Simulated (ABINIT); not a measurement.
# Cu (Cmcm) in ABINIT: further runs

Runs on Cu. Level: PBE. Tasks: single point.

All numbers are computed with ABINIT 10.8.3 (patched build); they aren't measurements. Logs are shortened: lines on timing, memory, paths and dates and some standing lists are left out, and cuts for length are marked. The log counts tension as positive stress, the text compression.

## (1) The cell of the first run

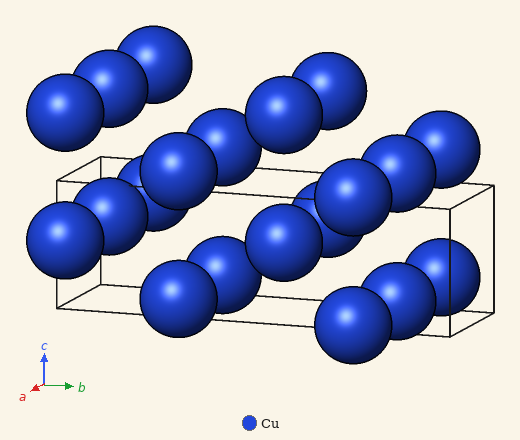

The structure, seen slightly off an axis (copper blue).

This isn't the form of Cu at room conditions, which is fcc.

## (2) Single point, PBE, 11.99 Å³/atom (uniaxial strain of 0 %)

The input, run.abi:

```
pp_dirpath "./"
pseudos "Cu.GGA_PBE-JTH.xml"

acell 7.8591335051 7.8591335051 4.6780085622
rprim
     0.2929792025    -0.9561188142     0.0000000000
     0.2929792025     0.9561188142     0.0000000000
     0.0000000000     0.0000000000     1.0000000000
ntypat 1
znucl 29
natom 2
typat 1 1
xcart
     2.3025626669    -5.5024463330     3.5085064216
     2.3025626669     5.5024463330     1.1695021405
chkprim 0
chksymtnons 0
tolsym 1.0e-6

ecut 26.0
pawecutdg 48.0
pawxcdev 0

kptopt 1
ngkpt 9 9 9
nshiftk 1
shiftk 0.0 0.0 0.0

ixc 11

nband 23
occopt 3
tsmear 0.05 eV

nstep 100
tolvrs 1.0e-9

iomode 3
prtwf 0
prtden 0
prteig 0
prtebands 0
enunit 1
```

Potentials or basis: JTH PAW PBE v2.0.

Run with:

```sh
$ abinit run.abi > log 2>&1
```

run.abo:

```text
.Version 10.8.3 of ABINIT
 Symmetries : space group Cm c m (# 63); Bravais oC (1-face-center ortho.)
================================================================================
 Values of the parameters that define the memory need of the present run
     intxc =       0    ionmov =       0      iscf =      17    lmnmax =      18
     lnmax =       6     mgfft =      40  mpssoang =       3    mqgrid =    3001
     natom =       2  nloc_mem =       2    nspden =       1   nspinor =       1
    nsppol =       1      nsym =       8    n1xccc =       1    ntypat =       1
    occopt =       3   xclevel =       2
       mpw =        1039          nfft =       38400          nkpt =         125
 PAW method is used; the additional fine FFT grid is defined by:
   mgfftf=        50    nfftf =     75000
================================================================================
================================================================================

--------------------------------------------------------------------------------
------------- Echo of variables that govern the present computation ------------
--------------------------------------------------------------------------------
 -outvars: echo values of preprocessed input variables --------
            acell      7.8591335051E+00  7.8591335051E+00  4.6780085622E+00 Bohr
              amu      6.35460000E+01
          chkprim           0
      chksymtnons           0
             ecut      2.60000000E+01 Hartree
           enunit           1
                       outvar_i_n : Printing only first  50 k-points.
              ixc          11
                       outvar_i_n : Printing only first  50 k-points.
         kptrlatt        9    0    0      0    9    0      0    0    9
          kptrlen      4.14461280E+01
            natom           2
            nband          23
            ngfft          40      40      24
          ngfftdg          50      50      30
             nkpt         125
            nstep         100
             nsym           8
           ntypat           1
                       prtocc : prtvol=0, do not print more k-points.
           occopt           3
        pawecutdg      4.80000000E+01 Hartree
         pawxcdev           0
           prtden           0
        prtebands           0
           prteig           0
            prtwf           0
            rprim      2.9297920250E-01 -9.5611881420E-01  0.0000000000E+00
                       2.9297920250E-01  9.5611881420E-01  0.0000000000E+00
                       0.0000000000E+00  0.0000000000E+00  1.0000000000E+00
          spgroup          63
           tolsym      1.00000000E-06
           tolvrs      1.00000000E-09
           tsmear      1.83746611E-03 Hartree
            typat      1  1
           useylm           1
                       outvars : Printing only first  50 k-points.
           xangst      1.2184636892E+00 -2.9117692017E+00  1.8566216414E+00
                       1.2184636892E+00  2.9117692017E+00  6.1887388044E-01
            xcart      2.3025626669E+00 -5.5024463330E+00  3.5085064216E+00
                       2.3025626669E+00  5.5024463330E+00  1.1695021405E+00
             xred      8.6613335006E-01  1.3386665004E-01  7.4999999999E-01
                       1.3386665004E-01  8.6613335006E-01  2.4999999999E-01
            znucl       29.00000

================================================================================

 chkinp: Checking input parameters for consistency.

================================================================================
== DATASET  1 ==================================================================

--- !DatasetInfo
iteration_state: {dtset: 1, }
dimensions: {natom: 2, nkpt: 125, mband: 23, nsppol: 1, nspinor: 1, nspden: 1, mpw: 1039, }
cutoff_energies: {ecut:  26.0, pawecutdg:  48.0, }
electrons: {nelect:   3.80000000E+01, charge:   0.00000000E+00, occopt:   3.00000000E+00, tsmear:   1.83746611E-03, }
meta: {optdriver: 0, ionmov: 0, optcell: 0, iscf: 17, paral_kgb: 0, }
...

 Exchange-correlation functional for the present dataset will be:
  GGA: Perdew-Burke-Ernzerhof functional - ixc=11
  J.P.Perdew, K.Burke, M.Ernzerhof, PRL 77, 3865 (1996)

 Real(R)+Recip(G) space primitive vectors, cartesian coordinates (Bohr,Bohr^-1):
 R(1)=  2.3025627 -7.5142654  0.0000000  G(1)=  0.2171494 -0.0665401  0.0000000
 R(2)=  2.3025627  7.5142654  0.0000000  G(2)=  0.2171494  0.0665401  0.0000000
 R(3)=  0.0000000  0.0000000  4.6780086  G(3)=  0.0000000  0.0000000  0.2137662
 Unit cell volume ucvol=  1.6187844E+02 bohr^3
 Angles (23,13,12)=  9.00000000E+01  9.00000000E+01  1.45927198E+02 degrees

 Coarse grid specifications (used for wave-functions):

 getcut: wavevector=  0.0000  0.0000  0.0000  ngfft=  40  40  24
         ecut(hartree)=     26.000   => boxcut(ratio)=   2.21900

 getcut : COMMENT -
  Note that boxcut > 2.2 ; recall that boxcut=Gcut(box)/Gcut(sphere) = 2
  is sufficient for exact treatment of convolution.
  Such a large boxcut is a waste : you could raise ecut
  e.g. ecut=   32.005889 Hartrees makes boxcut=2

 Fine grid specifications (used for densities):

 getcut: wavevector=  0.0000  0.0000  0.0000  ngfft=  50  50  30
         ecut(hartree)=     48.000   => boxcut(ratio)=   2.04035

--- Pseudopotential description ------------------------------------------------
- pspini: atom type   1  psp file is ./Cu.GGA_PBE-JTH.xml
 Pseudopotential format is: paw10
 basis_size (lnmax)=  6 (lmn_size= 18), orbitals=   0   0   1   1   2   2
 Spheres core radius: rc_sph= 2.00090475
 Shapefunction is SIN type: shapef(r)=[sin(pi*r/rshp)/(pi*r/rshp)]**2
 Radius for shape functions =  1.80603571
 Compensation charge density is not taken into account in XC energy/potential

   2.82807967E+03                                ecore*ucvol(ha*bohr**3)
--------------------------------------------------------------------------------

================================================================================

--- !BeginCycle
iteration_state: {dtset: 1, }
solver: {iscf: 17, nstep: 100, nline: 4, wfoptalg: 10, }
tolerances: {tolvrs: 1.00E-09, }
...

     iter   Etot(hartree)      deltaE(h)  residm     nres2
 ETOT  1  -391.31422192077    -3.913E+02 4.472E+01 2.119E+01
 ETOT  2  -395.98607087694    -4.672E+00 2.293E-01 3.729E+01
 ETOT  3  -395.92052545087     6.555E-02 6.238E-02 1.301E+00
 ETOT  4  -395.91872881760     1.797E-03 1.320E-01 6.165E-01
 ETOT  5  -395.91697408573     1.755E-03 2.308E-02 1.842E-01
 ETOT  6  -395.91648715589     4.869E-04 6.087E-03 1.147E-02
 ETOT  7  -395.91646083837     2.632E-05 2.604E-03 7.214E-05
 ETOT  8  -395.91646279699    -1.959E-06 7.914E-04 6.016E-04
 ETOT  9  -395.91646149053     1.306E-06 9.991E-04 2.199E-05
 ETOT 10  -395.91646144348     4.705E-08 2.465E-04 1.388E-07
 ETOT 11  -395.91646144524    -1.759E-09 2.796E-04 4.534E-08
 ETOT 12  -395.91646144521     2.836E-11 7.250E-05 1.724E-10

 At SCF step   12       nres2   =  1.72E-10 < tolvrs=  1.00E-09 =>converged.

 Cartesian components of stress tensor (hartree/bohr^3)
  sigma(1 1)= -2.35873854E-04  sigma(3 2)=  0.00000000E+00
  sigma(2 2)= -1.93644765E-04  sigma(3 1)=  0.00000000E+00
  sigma(3 3)= -2.41356283E-04  sigma(2 1)=  0.00000000E+00

--- !ResultsGS
iteration_state: {dtset: 1, }
comment   : Summary of ground state results
lattice_vectors:
- [  2.3025627,  -7.5142654,   0.0000000, ]
- [  2.3025627,   7.5142654,   0.0000000, ]
- [  0.0000000,   0.0000000,   4.6780086, ]
lattice_lengths: [   7.85913,    7.85913,    4.67801, ]
lattice_angles: [ 90.000,  90.000, 145.927, ] # degrees, (23, 13, 12)
lattice_volume:   1.6187844E+02
convergence: {deltae:  2.836E-11, res2:  1.724E-10, residm:  7.250E-05, diffor: null, }
etotal    :  -3.95916461E+02
entropy   :   0.00000000E+00
fermie    :   2.53925278E-01
cartesian_stress_tensor: # hartree/bohr^3
- [ -2.35873854E-04,   0.00000000E+00,   0.00000000E+00, ]
- [  0.00000000E+00,  -1.93644765E-04,   0.00000000E+00, ]
- [  0.00000000E+00,   0.00000000E+00,  -2.41356283E-04, ]
pressure_GPa:   6.5793E+00
xred      :
- [  8.6613E-01,   1.3387E-01,   7.5000E-01, Cu]
- [  1.3387E-01,   8.6613E-01,   2.5000E-01, Cu]
cartesian_forces: # hartree/bohr
- [  9.51286491E-21,  -9.01965085E-04,   6.47546031E-29, ]
- [ -9.51286491E-21,   9.01965085E-04,  -6.47546031E-29, ]
force_length_stats: {min:   9.01965085E-04, max:   9.01965085E-04, mean:   9.01965085E-04, }
...

 Integrated electronic density in atomic spheres:
 ------------------------------------------------
 Atom  Sphere_radius  Integrated_density
    1        2.00090         17.38776960
    2        2.00090         17.38776960

================================================================================

 ----iterations are completed or convergence reached----

 Mean square residual over all n,k,spin=   80.603E-09; max=  72.504E-06
 reduced coordinates (array xred) for    2 atoms
       0.866133350058      0.133866650044      0.749999999989
       0.133866650044      0.866133350058      0.249999999989
 rms dE/dt=  5.5339E-03; max dE/dt=  6.7776E-03; dE/dt below (all hartree)
    1      -0.006777605037      0.006777605037     -0.000000000000
    2       0.006777605037     -0.006777605037      0.000000000000

 cartesian coordinates (angstrom) at end:
    1      1.21846368917290    -2.91176920166500     1.85662164135800
    2      1.21846368917290     2.91176920166500     0.61887388043503

 cartesian forces (hartree/bohr) at end:
    1      0.00000000000000    -0.00090196508495     0.00000000000000
    2     -0.00000000000000     0.00090196508495    -0.00000000000000
 frms,max,avg= 5.2074978E-04 9.0196508E-04   0.000E+00  0.000E+00  0.000E+00 h/b

 cartesian forces (eV/Angstrom) at end:
    1      0.00000000000000    -0.04638090949123     0.00000000000000
    2     -0.00000000000000     0.04638090949123    -0.00000000000000
 frms,max,avg= 2.6778031E-02 4.6380909E-02   0.000E+00  0.000E+00  0.000E+00 e/A
 length scales=  7.859133505100  7.859133505100  4.678008562200 bohr
              =  4.158874345522  4.158874345522  2.475495521846 angstroms
 Fermi (or HOMO) energy (eV) =   6.90966   Average Vxc (eV)= -11.89210
 Eigenvalues (   eV  ) for nkpt= 125  k points:
 kpt#   1, nband= 23, wtk=  0.00137, kpt=  0.0000  0.0000  0.0000 (reduced coord)
-105.69566 -105.67732  -63.13562  -63.04012  -63.01280  -63.00314  -62.99005  -62.97659
  -2.36546    1.96442    2.74094    3.22259    3.92481    4.18692    4.61716    4.92747
   5.12626    5.26644    5.51414    6.80404   11.72914   21.67413   25.32749
 prteigrs : prtvol=0 or 1, do not print more k-points.

--- !EnergyTerms
iteration_state     : {dtset: 1, }
comment             : Components of total free energy in Hartree
kinetic             :  2.19631735493333E+01
hartree             :  8.51973634329341E+01
xc                  : -5.48969897190675E+00
Ewald energy        : -2.39058825194081E+02
psp_core            :  1.74703917244621E+01
local_psp           : -2.11491727196205E+02
PAW spherical_terms : -6.45069799817292E+01
internal            : -3.95916302637193E+02
'-kT*entropy'       : -1.69374170118726E-04
total_energy        : -3.95916472011363E+02
total_energy_eV     : -1.07734360410473E+04
...

--- !EnergyTermsDC
iteration_state     : {dtset: 1, }
comment             : '"Double-counting" decomposition of free energy'
band_energy         : -4.01918253594364E+01
Ewald energy        : -2.39058825194081E+02
psp_core            :  1.74703917244621E+01
xc_dc               : -8.36011101852082E+01
PAW spherical_terms : -5.05349230567788E+01
internal            : -3.95916292071043E+02
'-kT*entropy'       : -1.69374170118726E-04
total_energy_dc     : -3.95916461445213E+02
total_energy_dc_eV  : -1.07734357535277E+04
...

--- !EnergyTermsWithPAWCore
iteration_state     : {dtset: 1, }
comment             : 'Components of total free energy, including PAW core contributions'
Total energy        : -3.30996285629056E+03
Total energy DC     : -3.30996284572441E+03
Total energy (eV)   : -9.00686777423730E+04
Total energy DC (eV): -9.00686774548534E+04
...

 Cartesian components of stress tensor (hartree/bohr^3)
  sigma(1 1)= -2.35873854E-04  sigma(3 2)=  0.00000000E+00
  sigma(2 2)= -1.93644765E-04  sigma(3 1)=  0.00000000E+00
  sigma(3 3)= -2.41356283E-04  sigma(2 1)=  0.00000000E+00

-Cartesian components of stress tensor (GPa)         [Pressure=  6.5793E+00 GPa]
- sigma(1 1)= -6.93964836E+00  sigma(3 2)=  0.00000000E+00
- sigma(2 2)= -5.69722569E+00  sigma(3 1)=  0.00000000E+00
- sigma(3 3)= -7.10094701E+00  sigma(2 1)=  0.00000000E+00

== END DATASET(S) ==============================================================
================================================================================

 -outvars: echo values of variables after computation  --------
            acell      7.8591335051E+00  7.8591335051E+00  4.6780085622E+00 Bohr
           etotal     -3.9591646145E+02
            fcart      9.5128649085E-21 -9.0196508495E-04  6.4754603070E-29
                      -9.5128649085E-21  9.0196508495E-04 -6.4754603070E-29
            rprim      2.9297920250E-01 -9.5611881420E-01  0.0000000000E+00
                       2.9297920250E-01  9.5611881420E-01  0.0000000000E+00
                       0.0000000000E+00  0.0000000000E+00  1.0000000000E+00
           strten     -2.3587385354E-04 -1.9364476531E-04 -2.4135628327E-04
                       0.0000000000E+00  0.0000000000E+00  0.0000000000E+00
           xangst      1.2184636892E+00 -2.9117692017E+00  1.8566216414E+00
                       1.2184636892E+00  2.9117692017E+00  6.1887388044E-01
             xred      8.6613335006E-01  1.3386665004E-01  7.4999999999E-01
                       1.3386665004E-01  8.6613335006E-01  2.4999999999E-01
 Calculation completed.
```

Run time: 4.1 min. Hardware: 1 thread of Intel Xeon Platinum 8259CL at 2.50GHz (Skylake/Cascade Lake), shared host; peak memory 0.19 GiB.

What came out:

| Property | Result |
| --- | --- |
| Free energy | -10773.4358 eV |
| Pressure | 6.6 GPa |
| Largest force | 0.046 eV/Å |
| Band gap on the k mesh | none (metal or under the smearing width) |
| Valence electrons inside the program's atomic spheres | Cu 17.39 (radii [1.0588] Å) |

## (3) Single point, PBE, 11.51 Å³/atom (uniaxial strain of -4 %)

run.abi: that of step 2 with these lines changed.

```diff
@@ -3,3 +3,3 @@
 
-acell 7.8591335051 7.8591335051 4.6780085622
+acell 7.8591335051 7.8591335051 4.4908882197
 rprim
@@ -13,4 +13,4 @@
 xcart
-     2.3025626669    -5.5024463330     3.5085064216
-     2.3025626669     5.5024463330     1.1695021405
+     2.3025626669    -5.5024463330     3.3681661648
+     2.3025626669     5.5024463330     1.1227220549
 chkprim 0
```

Potentials or basis: JTH PAW PBE v2.0.

Run with:

```sh
$ abinit run.abi > log 2>&1
```

It took 4.9 min on 1 thread of Intel Xeon Platinum 8259CL at 2.50GHz (Skylake/Cascade Lake), shared host; peak memory 0.18 GiB.

Results (log left out):

* Free energy: -10773.3484 eV
* Pressure: 14.4 GPa
* Largest force: 0.088 eV/Å
* Band gap on the k mesh: none (metal or under the smearing width)
* Valence electrons inside the program's atomic spheres: Cu 17.41 (radii [1.0588] Å)
